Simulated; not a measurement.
## Geometry relaxation of Cd24Te24O (part 1 of 3)

- system: Cd24Te24O (defect cell, 49 atoms in the cell)
- method: DFT PBE, scalar-relativistic, plane waves, PAW

The structure derives from a Materials Project entry. The run did not end well. It belongs to a series of runs on one base structure; here: O interstitial, charge +0, atoms relaxed at the host's cell.

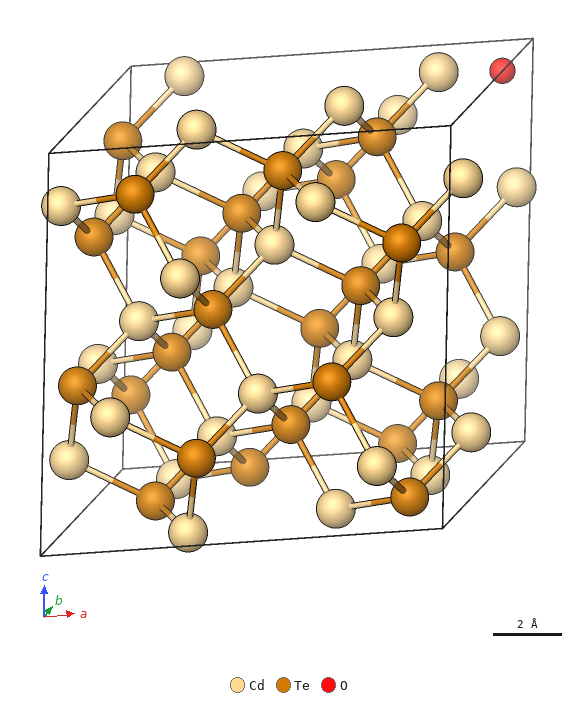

The starting structure (ball-and-stick view of the cell of the calculation, seen slightly off an axis). An atom can appear more than once, as a periodic image.

Input:
```yaml
crystal:
  lattice:
    - [4.6767318305, -8.1003371438, -7.665490654]
    - [-9.353463661, 0.0, -7.665490654]
    - [4.6767318305, 8.1003371438, -7.665490654]
  atoms:
    - { symbol: Cd, position: [0.6665931737, 0.8332598404, 0.4999265071] }
    - { symbol: Cd, position: [0.3332598404, 0.4999265071, 0.1665931737] }
    - { symbol: Cd, position: [0.9999265071, 0.6665931737, 0.3332598404] }
    - { symbol: Cd, position: [0.4999265071, 0.1665931737, 0.3332598404] }
    - { symbol: Cd, position: [0.4999265071, 0.6665931737, 0.8332598404] }
    - { symbol: Cd, position: [0.1665931737, 0.3332598404, 0.4999265071] }
    - { symbol: Cd, position: [0.8332598404, 0.9999265071, 0.1665931737] }
    - { symbol: Cd, position: [0.1665931737, 0.8332598404, 0.9999265071] }
    - { symbol: Cd, position: [0.8332598404, 0.4999265071, 0.6665931737] }
    - { symbol: Cd, position: [0.6665931737, 0.3332598404, 0.9999265071] }
    - { symbol: Cd, position: [0.3332598404, 0.9999265071, 0.6665931737] }
    - { symbol: Cd, position: [0.9999265071, 0.1665931737, 0.8332598404] }
    - { symbol: Cd, position: [0.6665931737, 0.4999265071, 0.3332598404] }
    - { symbol: Cd, position: [0.3332598404, 0.1665931737, 0.9999265071] }
    - { symbol: Cd, position: [0.9999265071, 0.3332598404, 0.1665931737] }
    - { symbol: Cd, position: [0.4999265071, 0.8332598404, 0.1665931737] }
    - { symbol: Cd, position: [0.4999265071, 0.3332598404, 0.6665931737] }
    - { symbol: Cd, position: [0.1665931737, 0.9999265071, 0.3332598404] }
    - { symbol: Cd, position: [0.8332598404, 0.6665931737, 0.9999265071] }
    - { symbol: Cd, position: [0.1665931737, 0.4999265071, 0.8332598404] }
    - { symbol: Cd, position: [0.8332598404, 0.1665931737, 0.4999265071] }
    - { symbol: Cd, position: [0.6665931737, 0.9999265071, 0.8332598404] }
    - { symbol: Cd, position: [0.3332598404, 0.6665931737, 0.4999265071] }
    - { symbol: Cd, position: [0.9999265071, 0.8332598404, 0.6665931737] }
    - { symbol: Te, position: [0.5417401596, 0.7084068263, 0.3750734929] }
    - { symbol: Te, position: [0.2084068263, 0.3750734929, 0.0417401596] }
    - { symbol: Te, position: [0.8750734929, 0.5417401596, 0.2084068263] }
    - { symbol: Te, position: [0.3750734929, 0.0417401596, 0.2084068263] }
    - { symbol: Te, position: [0.3750734929, 0.5417401596, 0.7084068263] }
    - { symbol: Te, position: [0.0417401596, 0.2084068263, 0.3750734929] }
    - { symbol: Te, position: [0.7084068263, 0.8750734929, 0.0417401596] }
    - { symbol: Te, position: [0.0417401596, 0.7084068263, 0.8750734929] }
    - { symbol: Te, position: [0.7084068263, 0.3750734929, 0.5417401596] }
    - { symbol: Te, position: [0.5417401596, 0.2084068263, 0.8750734929] }
    - { symbol: Te, position: [0.2084068263, 0.8750734929, 0.5417401596] }
    - { symbol: Te, position: [0.8750734929, 0.0417401596, 0.7084068263] }
    - { symbol: Te, position: [0.5417401596, 0.3750734929, 0.2084068263] }
    - { symbol: Te, position: [0.2084068263, 0.0417401596, 0.8750734929] }
    - { symbol: Te, position: [0.8750734929, 0.2084068263, 0.0417401596] }
    - { symbol: Te, position: [0.3750734929, 0.7084068263, 0.0417401596] }
    - { symbol: Te, position: [0.3750734929, 0.2084068263, 0.5417401596] }
    - { symbol: Te, position: [0.0417401596, 0.8750734929, 0.2084068263] }
    - { symbol: Te, position: [0.7084068263, 0.5417401596, 0.8750734929] }
    - { symbol: Te, position: [0.0417401596, 0.3750734929, 0.7084068263] }
    - { symbol: Te, position: [0.7084068263, 0.0417401596, 0.3750734929] }
    - { symbol: Te, position: [0.5417401596, 0.8750734929, 0.7084068263] }
    - { symbol: Te, position: [0.2084068263, 0.5417401596, 0.3750734929] }
    - { symbol: Te, position: [0.8750734929, 0.7084068263, 0.5417401596] }
    - { symbol: O, position: [0.9375, 0.9375, 0.9375] }
  host:
    lattice:
      - [4.6767318305, 0.0, 0.0]
      - [-2.3383659153, 4.0501685719, 0.0]
      - [0.0, 0.0, 7.665490654]
    atoms:
      - { symbol: Cd, position: [0.3333333333, 0.6666666667, 0.0002204788] }
      - { symbol: Cd, position: [0.6666666667, 0.3333333333, 0.5002204788] }
      - { symbol: Te, position: [0.3333333333, 0.6666666667, 0.3747795212] }
      - { symbol: Te, position: [0.6666666667, 0.3333333333, 0.8747795212] }
basis:
  ecutwfc: 420
  xc_grid: 2
kpoints:
  mp_grid: { grid: [2, 2, 2], shift: [0.5, 0.5, 0.5] }
hamiltonian:
  xc: pbe
scf:
  occupations: { method: gaussian, width: 0.01 }
output:
  forces: true
  stress: false
  eigenvalues: true
  charged_corrections:
    defect_position: [0.9375, 0.9375, 0.9375]
    epsilon: [[11.8551, 0.0, 0.0], [0.0, 11.8551, 0.0], [0.0, 0.0, 12.4474]]
  write_density: true
  write_potential: true
  elf: true
  volumetric_format: npy
relax:
  adjacent_minimum: "off"
  f_tol: 0.025
  max_steps: 45
```

Launch command:
```bash
dft run input.yaml --threads 4 --pin off --max-ram 10240MiB --backend cpu --events-out ev --progress --plain --runs-dir out
```

Log:
```
Engine: dft, x86_64-unknown-linux-gnu
Pseudopotentials: kind: paw
Pseudopotential: Cd, paw, valence charge 20, recommended cutoff 420 eV (normal), Cd.paw
Pseudopotential: Te, paw, valence charge 16, recommended cutoff 420 eV (normal), Te.paw
Pseudopotential: O, paw, valence charge 6, recommended cutoff 420 eV (normal), O.paw
Functional definition: PBE
  parameter kappa = 0.804
  parameter beta = 0.06672455060314922
  exchange = pbe_x(kappa = kappa, mu = beta*pi^2/3)
  correlation = pbe_c(beta = beta)
Crystal: 49 atoms, lattice volume = 1742.356 Å³
Basis set: ecut = 420 eV, 33961 PW (Γ), exchange–correlation on 162×162×162 points (8 copies of the dense FFT grid, shifted against one another)
Bands: 522, of which v1, the nominal top of the filled ones, is band 435 counted from 1 (434 counted from 0)
Symmetry: 3 space group operations
Space group: R3 (ITA 146), of the structure as read, at distance tolerance 1.2e-4 Å
k-points: 2 of 8 (time reversal used)
Non-local potential: Cd, projectors of the file, l = 0: 3, l = 1: 2, l = 2: 2, l = 3: 1
Non-local potential: Te, projectors of the file, l = 0: 2, l = 1: 2, l = 2: 2, l = 3: 2
Non-local potential: O, projectors of the file, l = 0: 2, l = 1: 2, l = 2: 1
PAW form: soft (Blöchl's): semilocal exchange-correlation on the pseudo side does not see the compensation charge
PAW one-centre angular grid: Cd, 590 points (default); XC on 64 Gauss nodes
PAW one-centre angular grid: Te, 590 points (default); XC on 64 Gauss nodes
PAW one-centre angular grid: O, 110 points (default); XC on 64 Gauss nodes
Initial density: superposition of atomic densities (neutral atoms: chi_scale 0, normalization atom), corrected by the library's trained network
Initial wavefunctions: pseudopotential atomic-orbital guess
Functional: x = pbe(κ = 0.804, μ = 0.2195149727645171), c = pbe(β = 0.06672455060314922)
SCF iter   1: F=—  HF=-366210.202371 eV  |F-HF|=—  |Δ(HF+E_count)|=         —  Δρ=5.39e-3  dr2=3.96e-1  ethr=1.77e-3  ⟨swp⟩=6.0  Hψ=3724  notcnv=0  defer=98
preconditioner: auto → LDOS  [insulator: Δε(μ)=0.020 eV  Ē_g=10.850 eV  σ=0.010 eV  W_gap=0.84  n_scr=412 (ndim 8)  ℏωp=18.6 eV  f_vac=0.200  D(μ)=68.98/eV (n_scr^D=552)  ε∞_Penn≈3.9  β→1.0]
SCF iter   2: F=—  HF=-366210.408749 eV  |F-HF|=—  |Δ(HF+E_count)|=   2.06e-1  Δρ=2.24e-2  dr2=3.81e0  ethr=4.55e-5  ⟨swp⟩=3.0  Hψ=1662  notcnv=0  defer=161
preconditioner: auto → Resta (q_TF=auto, 2.430 Å⁻¹)  ε∞=4.0  [insulator: Δε(μ)=0.077 eV  Ē_g=10.829 eV  σ=0.010 eV  W_gap=1.00  n_scr=412 (ndim 8)  ℏωp=18.6 eV  f_vac=0.198  D(μ)=0.00/eV (n_scr^D=0)  ε∞_Penn≈4.0  β→0.5]
SCF iter   3: F=—  HF=-366210.462410 eV  |F-HF|=—  |Δ(HF+E_count)|=   5.37e-2  Δρ=1.48e-2  dr2=7.32e0  ethr=4.55e-5  ⟨swp⟩=3.5  Hψ=1354  notcnv=0  defer=161
SCF iter   4: F=—  HF=-366210.181194 eV  |F-HF|=—  |Δ(HF+E_count)|=   2.81e-1  Δρ=3.91e-3  dr2=3.98e-1  ethr=4.55e-5  ⟨swp⟩=2.5  Hψ=1652  notcnv=0  defer=164
SCF iter   5: F=—  HF=-366210.162924 eV  |F-HF|=—  |Δ(HF+E_count)|=   1.83e-2  Δρ=1.06e-3  dr2=1.26e-2  ethr=4.55e-5  ⟨swp⟩=2.0  Hψ=1328  notcnv=0  defer=164
SCF iter   6: F=—  HF=-366210.164465 eV  |F-HF|=—  |Δ(HF+E_count)|=   1.54e-3  Δρ=3.41e-4  dr2=2.49e-3  ethr=1.44e-6  ⟨swp⟩=2.0  Hψ=1317  notcnv=0  defer=164
SCF iter   7: F=—  HF=-366210.164835 eV  |F-HF|=—  |Δ(HF+E_count)|=   3.70e-4  Δρ=3.51e-4  dr2=8.87e-4  ethr=2.86e-7  ⟨swp⟩=2.0  Hψ=1320  notcnv=0  defer=164
SCF iter   8: F=—  HF=-366210.164843 eV  |F-HF|=—  |Δ(HF+E_count)|=   7.92e-6  Δρ=6.53e-5  dr2=6.68e-5  ethr=1.02e-7  ⟨swp⟩=2.0  Hψ=977  notcnv=0  defer=164
SCF iter   9: F=-366210.164885 eV  HF=-366210.164882 eV  |F-HF|=3.92e-6  |Δ(HF+E_count)|=   3.87e-5  Δρ=3.13e-5  dr2=8.09e-6  ethr=1.80e-9  ⟨swp⟩=16.5  Hψ=9265  notcnv=0
SCF 1 converged in 9 iterations: F = -366210.164885 eV  dr2 = 8.09e-6
  greatest PAW one-centre occupation: 1.000 electrons in one spin orbital (limit 2), on the Cd atom at site 20 (counted from 0), in its partial waves of l = 0
relax step   1: F+E_penalty+E_count = -366210.16488547 eV  Δ(F+E_penalty+E_count) = +0.000e0 eV  max|allowed force component| = 3.861e-1 eV/Å  Δτ_max = 0.0000 Å  (9 SCF iters, dr2 threshold 1.56e-5 eV, accepted)
Initial density: handed on by an earlier stage of this run
Initial wavefunctions: those handed on with the density
iter 1 solved again at ethr=2.68e-5 eV; its pass at ethr=3.10e-3 eV (dr2=2.33e-1 eV) is discarded
SCF iter   1: F=—  HF=-366210.417214 eV  |F-HF|=—  |Δ(HF+E_count)|=         —  Δρ=4.73e-3  dr2=2.45e-1  ethr=2.68e-5  ⟨swp⟩=2.0  Hψ=3984  notcnv=0  defer=161
preconditioner: auto → LDOS  [metal: Δε(μ)=0.011 eV  Ē_g=10.843 eV  σ=0.010 eV  W_gap=0.47  n_scr=412 (ndim 8)  ℏωp=18.6 eV  f_vac=0.199  D(μ)=129.75/eV (n_scr^D=1454)  β→1.0]
SCF iter   2: F=—  HF=-366210.411080 eV  |F-HF|=—  |Δ(HF+E_count)|=   6.13e-3  Δρ=4.63e-3  dr2=2.60e-1  ethr=2.68e-5  ⟨swp⟩=3.5  Hψ=1738  notcnv=0  defer=161
SCF iter   3: F=—  HF=-366210.369847 eV  |F-HF|=—  |Δ(HF+E_count)|=   4.12e-2  Δρ=1.86e-3  dr2=4.95e-2  ethr=2.68e-5  ⟨swp⟩=3.5  Hψ=1765  notcnv=0  defer=161
SCF iter   4: F=—  HF=-366210.365984 eV  |F-HF|=—  |Δ(HF+E_count)|=   3.86e-3  Δρ=9.67e-4  dr2=3.91e-2  ethr=5.69e-6  ⟨swp⟩=2.0  Hψ=1486  notcnv=0  defer=161
SCF iter   5: F=—  HF=-366210.364948 eV  |F-HF|=—  |Δ(HF+E_count)|=   1.04e-3  Δρ=6.93e-4  dr2=3.20e-2  ethr=4.50e-6  ⟨swp⟩=1.0  Hψ=883  notcnv=0  defer=161
SCF iter   6: F=—  HF=-366210.363845 eV  |F-HF|=—  |Δ(HF+E_count)|=   1.10e-3  Δρ=7.86e-4  dr2=1.83e-2  ethr=3.68e-6  ⟨swp⟩=2.0  Hψ=1556  notcnv=0  defer=161
SCF iter   7: F=—  HF=-366210.361548 eV  |F-HF|=—  |Δ(HF+E_count)|=   2.30e-3  Δρ=2.65e-4  dr2=4.90e-3  ethr=2.11e-6  ⟨swp⟩=2.0  Hψ=1563  notcnv=0  defer=161
SCF iter   8: F=—  HF=-366210.362827 eV  |F-HF|=—  |Δ(HF+E_count)|=   1.28e-3  Δρ=3.93e-4  dr2=4.36e-3  ethr=5.63e-7  ⟨swp⟩=2.0  Hψ=1322  notcnv=0  defer=161
SCF iter   9: F=—  HF=-366210.362604 eV  |F-HF|=—  |Δ(HF+E_count)|=   2.23e-4  Δρ=2.85e-4  dr2=2.95e-3  ethr=5.01e-7  ⟨swp⟩=2.0  Hψ=1319  notcnv=0  defer=161
SCF iter  10: F=—  HF=-366210.362542 eV  |F-HF|=—  |Δ(HF+E_count)|=   6.22e-5  Δρ=3.07e-4  dr2=2.97e-3  ethr=3.39e-7  ⟨swp⟩=2.0  Hψ=1183  notcnv=0  defer=161
SCF iter  11: F=—  HF=-366210.362374 eV  |F-HF|=—  |Δ(HF+E_count)|=   1.68e-4  Δρ=2.74e-4  dr2=2.13e-3  ethr=3.39e-7  ⟨swp⟩=2.0  Hψ=926  notcnv=0  defer=161
SCF iter  12: F=—  HF=-366210.362270 eV  |F-HF|=—  |Δ(HF+E_count)|=   1.04e-4  Δρ=1.93e-4  dr2=1.14e-3  ethr=2.45e-7  ⟨swp⟩=2.0  Hψ=1321  notcnv=0  defer=161
SCF iter  13: F=—  HF=-366210.362273 eV  |F-HF|=—  |Δ(HF+E_count)|=   3.13e-6  Δρ=1.67e-4  dr2=9.76e-4  ethr=1.31e-7  ⟨swp⟩=1.0  Hψ=883  notcnv=0  defer=161
SCF iter  14: F=—  HF=-366210.362246 eV  |F-HF|=—  |Δ(HF+E_count)|=   2.73e-5  Δρ=1.15e-4  dr2=5.66e-4  ethr=1.12e-7  ⟨swp⟩=2.0  Hψ=887  notcnv=0  defer=161
SCF iter  15: F=—  HF=-366210.362216 eV  |F-HF|=—  |Δ(HF+E_count)|=   2.96e-5  Δρ=7.90e-5  dr2=3.14e-4  ethr=6.51e-8  ⟨swp⟩=2.0  Hψ=967  notcnv=0  defer=161
SCF iter  16: F=—  HF=-366210.362196 eV  |F-HF|=—  |Δ(HF+E_count)|=   2.06e-5  Δρ=5.15e-5  dr2=1.61e-4  ethr=3.61e-8  ⟨swp⟩=2.0  Hψ=990  notcnv=0  defer=161
SCF iter  17: F=—  HF=-366210.362184 eV  |F-HF|=—  |Δ(HF+E_count)|=   1.14e-5  Δρ=3.78e-5  dr2=9.06e-5  ethr=1.85e-8  ⟨swp⟩=2.0  Hψ=979  notcnv=0  defer=161
SCF iter  18: F=—  HF=-366210.362182 eV  |F-HF|=—  |Δ(HF+E_count)|=   2.67e-6  Δρ=2.99e-5  dr2=5.29e-5  ethr=1.04e-8  ⟨swp⟩=2.0  Hψ=885  notcnv=0  defer=161
SCF iter  19: F=—  HF=-366210.362182 eV  |F-HF|=—  |Δ(HF+E_count)|=   5.72e-7  Δρ=2.18e-5  dr2=2.16e-5  ethr=6.08e-9  ⟨swp⟩=2.0  Hψ=1322  notcnv=0  defer=161
SCF iter  20: F=-366210.362176 eV  HF=-366210.362182 eV  |F-HF|=5.45e-6  |Δ(HF+E_count)|=   4.30e-7  Δρ=1.29e-5  dr2=7.19e-6  ethr=1.07e-9  ⟨swp⟩=16.0  Hψ=9241  notcnv=0
SCF 2 converged in 20 iterations: F = -366210.362176 eV  dr2 = 7.19e-6
[... from here on the iterations of each SCF are left out, up to the last one ...]
relax step   2: F+E_penalty+E_count = -366210.36217645 eV  Δ(F+E_penalty+E_count) = -1.973e-1 eV  max|allowed force component| = 2.248e-1 eV/Å  Δτ_max = 0.1926 Å  (20 SCF iters, dr2 threshold 9.32e-6 eV, accepted)
preconditioner: auto → LDOS  [metal: Δε(μ)=0.006 eV  Ē_g=10.848 eV  σ=0.010 eV  W_gap=0.32  n_scr=412 (ndim 8)  ℏωp=18.6 eV  f_vac=0.199  D(μ)=154.46/eV (n_scr^D=1904)  β→1.0]
SCF 3 converged in 25 iterations: F = -366210.472977 eV  dr2 = 2.44e-6
relax step   3: F+E_penalty+E_count = -366210.47297671 eV  Δ(F+E_penalty+E_count) = -1.108e-1 eV  max|allowed force component| = 2.233e-1 eV/Å  Δτ_max = 0.1940 Å  (25 SCF iters, dr2 threshold 3.16e-6 eV, accepted)
preconditioner: auto → LDOS  [insulator: Δε(μ)=0.016 eV  Ē_g=10.844 eV  σ=0.010 eV  W_gap=0.60  n_scr=412 (ndim 8)  ℏωp=18.6 eV  f_vac=0.199  D(μ)=94.55/eV (n_scr^D=864)  ε∞_Penn≈3.9  β→1.0]
SCF 4 converged in 19 iterations: F = -366210.601289 eV  dr2 = 9.06e-6
  Residual-converged pass: ⟨swp⟩=1.0  Hψ=1052  notcnv=0  max |occ|·‖R‖ = 6.8e-9 eV (tolerance 1.0e-8 eV)  dr2=9.06e-6  dr2_onsite=1.92e-7  max |Δocc| = 1.1e-10
relax step   4: F+E_penalty+E_count = -366210.60128876 eV  Δ(F+E_penalty+E_count) = -1.283e-1 eV  max|allowed force component| = 6.156e-1 eV/Å  Δτ_max = 0.1455 Å  (19 SCF iters, dr2 threshold 1.69e-5 eV, accepted)
preconditioner: auto → LDOS  [insulator: Δε(μ)=0.032 eV  Ē_g=10.846 eV  σ=0.010 eV  W_gap=0.67  n_scr=412 (ndim 8)  ℏωp=18.6 eV  f_vac=0.198  D(μ)=77.16/eV (n_scr^D=678)  ε∞_Penn≈3.9  β→1.0]
SCF 5 converged in 12 iterations: F = -366210.863320 eV  dr2 = 6.91e-5
relax step   5: F+E_penalty+E_count = -366210.86331992 eV  Δ(F+E_penalty+E_count) = -2.620e-1 eV  max|allowed force component| = 8.789e-1 eV/Å  Δτ_max = 0.1956 Å  (12 SCF iters, dr2 threshold 1.00e-4 eV, accepted)
preconditioner: auto → LDOS  [insulator: Δε(μ)=0.038 eV  Ē_g=10.851 eV  σ=0.010 eV  W_gap=0.67  n_scr=412 (ndim 8)  ℏωp=18.6 eV  f_vac=0.198  D(μ)=77.13/eV (n_scr^D=678)  ε∞_Penn≈3.9  β→1.0]
SCF 6 converged in 10 iterations: F = -366211.134420 eV  dr2 = 3.90e-5
relax step   6: F+E_penalty+E_count = -366211.13442030 eV  Δ(F+E_penalty+E_count) = -2.711e-1 eV  max|allowed force component| = 6.673e-1 eV/Å  Δτ_max = 0.1981 Å  (10 SCF iters, dr2 threshold 1.00e-4 eV, accepted)
preconditioner: auto → LDOS  [insulator: Δε(μ)=0.056 eV  Ē_g=10.853 eV  σ=0.010 eV  W_gap=0.67  n_scr=412 (ndim 8)  ℏωp=18.6 eV  f_vac=0.198  D(μ)=77.16/eV (n_scr^D=678)  ε∞_Penn≈3.9  β→1.0]
SCF 7 converged in 13 iterations: F = -366211.266336 eV  dr2 = 7.86e-5
relax step   7: F+E_penalty+E_count = -366211.26633583 eV  Δ(F+E_penalty+E_count) = -1.319e-1 eV  max|allowed force component| = 2.623e-1 eV/Å  Δτ_max = 0.1976 Å  (13 SCF iters, dr2 threshold 1.00e-4 eV, accepted)
preconditioner: auto → Resta (q_TF=auto, 2.430 Å⁻¹)  ε∞=3.9  [insulator: Δε(μ)=0.047 eV  Ē_g=10.850 eV  σ=0.010 eV  W_gap=1.00  n_scr=412 (ndim 8)  ℏωp=18.6 eV  f_vac=0.198  D(μ)=0.36/eV (n_scr^D=0)  ε∞_Penn≈3.9]
preconditioner: auto → LDOS  [insulator: Δε(μ)=0.051 eV  Ē_g=10.861 eV  σ=0.010 eV  W_gap=0.67  n_scr=412 (ndim 8)  ℏωp=18.6 eV  f_vac=0.198  D(μ)=77.13/eV (n_scr^D=678)  ε∞_Penn≈3.9  β→1.0]
SCF 8 converged in 12 iterations: F = -366211.348205 eV  dr2 = 5.89e-6
```

The PBE relaxation behind this (49 atoms in its input) was stopped at its time limit after 23 min of wall time on 4 threads of Intel Xeon Platinum 8488C (Sapphire Rapids), with a peak memory of 7.2 GiB. The machine was shared, and the program was a development build.
